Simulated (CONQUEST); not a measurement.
## Single-point calculation at one volume of an equation of state, with input and output: Si

Si (4 atoms in the cell), computed with Kohn-Sham DFT of a periodic cell, PBEsol, PseudoDojo NC PBEsol, no spin polarisation (CONQUEST 1.3).

The structure derives from a Materials Project entry. It belongs to a series of runs on one base structure; here: volume scaled by 1.0.

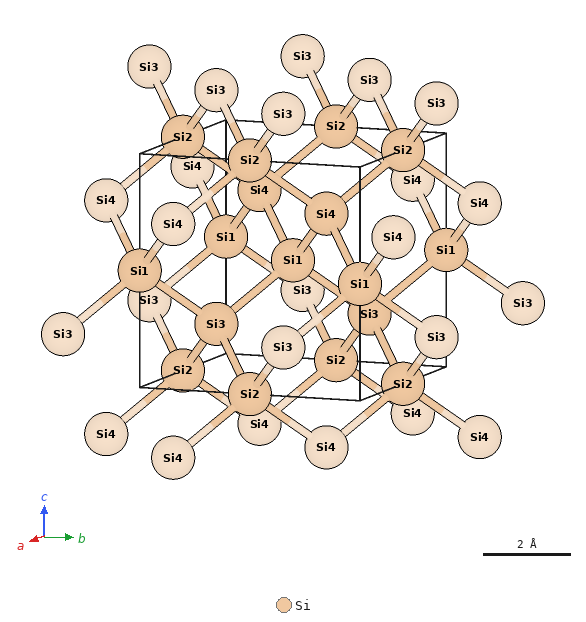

*The structure (ball-and-stick view of the cell 2 times as large as that of the calculation, set on its symmetry axes, seen slightly off an axis; neighbours outside the cell are drawn fainter; atoms are numbered from 1 in the order of the input).*

Near neighbours in the crystal (not all of them lie inside the picture): Si has 4 Si at 2.36 Å.

**Key numbers**

| quantity | value |
| --- | --- |
| outcome | converged |
| space group (tolerance 0.01 Å) | Fd-3m (227) |
| electrons treated | 16 |
| free energy | −460.1144 eV |
| Fermi energy | −4.975 eV |
| gap on the k-point mesh | 0.43 eV |
| pressure | 0.25 GPa |
| largest force (length of the vector) | under 0.001 eV/Å |
| hardware | 1 thread of INTEL XEON PLATINUM @ 2.30GHz (Emerald Rapids), 24 GiB of memory available, shared host |
| wall time | 20 s |
| peak memory | 0.49 GiB |

**Input**
```
IO.Title Si
IO.Coordinates coords.dat
IO.FractionalAtomicCoords T
IO.Iprint 2
IO.Iprint_init 1
General.NumberOfSpecies 1
General.PseudopotentialType hamann
AtomMove.TypeOfRun static
AtomMove.FullStress T
Grid.PointsAlongX 36
Grid.PointsAlongY 36
Grid.PointsAlongZ 60
DM.SolutionMethod diagon
Diag.MPMesh T
Diag.GammaCentred T
Diag.MPMeshX 7
Diag.MPMeshY 7
Diag.MPMeshZ 5
Diag.kT 0.00183747
minE.SCTolerance 1e-6
SC.MaxIters 100
IO.AtomChargeOutput T
%block ChemicalSpeciesLabel
1 28.090 Si
%endblock
```

Launched with:
```bash
Conquest
```

**The program's output**
```
Simulation cell dimensions:     7.2741 a0 x     7.2741 a0 x    10.2871 a0

      Atomic coordinates (a0)
         Atom         X         Y         Z  Species
            1    0.0000    0.0000    5.1436        1
            2    3.6370    3.6370    0.0000        1
            3    0.0000    3.6370    2.5718        1
            4    3.6370    0.0000    7.7153        1

         Monkhorst-Pack mesh:   7 x   7 x   5 gamma-centred
        This calculation includes non-local pseudopotentials,
         with a maximum core radius of      7.03599865

    Job title: Si
    Job to be run: static calculation

    Ground state search:
      Support functions represented with PAO basis
      1:1 PAO to SF mapping
      Non-spin-polarised electrons
      Solving for the K matrix using diagonalisation
      Using Fermi-Dirac smearing

    Integration grid size:     36 x   36 x   60

    Integration grid spacing:  0.202 a0 x 0.202 a0 x 0.171 a0

    Number of species:  1
    --------------------------------------------------------
    |   #  mass (au)  Charge (e)  SF Rad (a0)  NSF  Label  |
    --------------------------------------------------------
    |   1     28.090       4.000        7.274   13  Si     |
    --------------------------------------------------------
          SCF tolerance:                 0.00000100
          SCF iterations:               100

    LibXC version:  6. 2. 2
    Using the GGA functional Perdew, Burke & Ernzerhof SOL
    Using the GGA functional Perdew, Burke & Ernzerhof SOL

           radial cut-off to be used is taken to be max PAO cut-off radius for this species:    7.035999

           greatest ang. mom. for making density from PAOs:  2
    Minimum blocs/proc is     1215. Maximum blocs/proc is     1215
    set_atom_dens: In set_atomic_density, electrons :      16.000000000000
 matrix_size & matrix_size_padH =           52          52

    Screened ion int: energy:     -10.945294906818 Ha

    new_SC_potl: Starting.  Tolerance:  0.10000E-05

    PulayMixSC: Starting Pulay mixing, A_up =  0.500 A_dn =  0.500
    PulayMixSC: Spin non-polarised calculation.
          Harris-Foulkes Energy            :       -16.919341999833371 Ha
          GroundState Energy (E-(1/2)TS)   :       -16.919342404057371 Ha
          Free Energy (E-TS)               :       -16.919342808281371 Ha
          DFT Total Energy                 :       -16.906392443090080 Ha
          Total number of electrons        :        15.999999999999824
    PulayMixSC: Pulay iteration     1 residual:              0.58437E-02
          Harris-Foulkes Energy            :       -16.910453378235012 Ha
          GroundState Energy (E-(1/2)TS)   :       -16.910455543966084 Ha
          Free Energy (E-TS)               :       -16.910457709697155 Ha
          DFT Total Energy                 :       -16.908585793398878 Ha
          Total number of electrons        :        16.000021601834959
    PulayMixSC: Pulay iteration     2 residual:              0.25777E-02
          Harris-Foulkes Energy            :       -16.908906733338704 Ha
          GroundState Energy (E-(1/2)TS)   :       -16.908912332689361 Ha
          Free Energy (E-TS)               :       -16.908917932040019 Ha
          DFT Total Energy                 :       -16.908872911754010 Ha
          Total number of electrons        :        16.000040866362735
    PulayMixSC: Pulay iteration     3 residual:              0.23082E-03
          Harris-Foulkes Energy            :       -16.908880414295030 Ha
          GroundState Energy (E-(1/2)TS)   :       -16.908885472835845 Ha
          Free Energy (E-TS)               :       -16.908890531376660 Ha
          DFT Total Energy                 :       -16.908880398151364 Ha
          Total number of electrons        :        16.000043190080568
    PulayMixSC: Pulay iteration     4 residual:              0.50573E-05
          Harris-Foulkes Energy            :       -16.908880151339520 Ha
          GroundState Energy (E-(1/2)TS)   :       -16.908885185703504 Ha
          Free Energy (E-TS)               :       -16.908890220067487 Ha
          DFT Total Energy                 :       -16.908880144116633 Ha
          Total number of electrons        :        16.000044115607508
    PulayMixSC: Pulay iteration     5 residual:              0.25440E-05
          Harris-Foulkes Energy            :       -16.908880506233540 Ha
          GroundState Energy (E-(1/2)TS)   :       -16.908885549508106 Ha
          Free Energy (E-TS)               :       -16.908890592782676 Ha
          DFT Total Energy                 :       -16.908880506233245 Ha
          Total number of electrons        :        16.000043238714763
    PulayMixSC: Pulay iteration     6 residual:              0.20442E-07
    PulayMixSC: Reached SCF tolerance of  0.20442E-07 after      6 iterations
      | Number of electrons      =        16.000043
      |* band energy as 2Tr[K.H] =        -6.039746185658069 Ha
      |  screened ion-ion energy =       -10.945294906817804 Ha
      |  Ha correction           =        -0.222418063413701 Ha
      |  XC correction           =         0.298578757716262 Ha
      | GS Energy as E-(1/2)TS   =       -16.908885549508106 Ha
      | Free Energy as E-TS      =       -16.908890592782676 Ha
      |* Harris-Foulkes energy   =       -16.908880506233540 Ha
      |* DFT total energy        =       -16.908880506233245 Ha
      |  estimated accuracy      =        -0.000000000000295 Ha

    force: Forces on atoms (Ha/a0)
    force:  Atom   X              Y              Z
    force:     1   0.0000000000  -0.0000000000  -0.0000000000
    force:     2  -0.0000000000   0.0000000000   0.0000000000
    force:     3  -0.0000000000  -0.0000000000   0.0000000000
    force:     4   0.0000000000   0.0000000000  -0.0000000000

    force: Maximum force :        0.00000000(Ha/a0) on atom         1 in z direction
    force: Force Residual:        0.00000000 Ha/a0
    force: Total stress:         -0.29331936     0.00000000    -0.00000000 GPa
                             0.00000000    -0.29331936     0.00000000
                            -0.00000000     0.00000000    -0.15052595
    force: Average pressure:      0.24572155 GPa

    force: Finished force
    get_E_and_F: Change in energy during last step of electronic optimisation: -0.35489E-06

    BIBLIOGRAPHY: Please consider citing the following references in the conquest.bib file

    CONQUEST:         Bowler2002pt, Miyazaki2004, Nakata2020
    Basis:            Bowler2019
    DM:               Bowler:2006xr
    Pseudopotentials: Hamann2013, Bowler2019
    XC references from LibXC:
```

**File coords.dat**
```
    7.2740828284     0.0000000000     0.0000000000
    0.0000000000     7.2740828284     0.0000000000
    0.0000000000     0.0000000000    10.2871065889
4
  0.0000000000   0.0000000000   0.5000000000 1 T T T
  0.5000000000   0.5000000000   0.0000000000 1 T T T
  0.0000000000   0.5000000000   0.2500000000 1 T T T
  0.5000000000   0.0000000000   0.7500000000 1 T T T
```
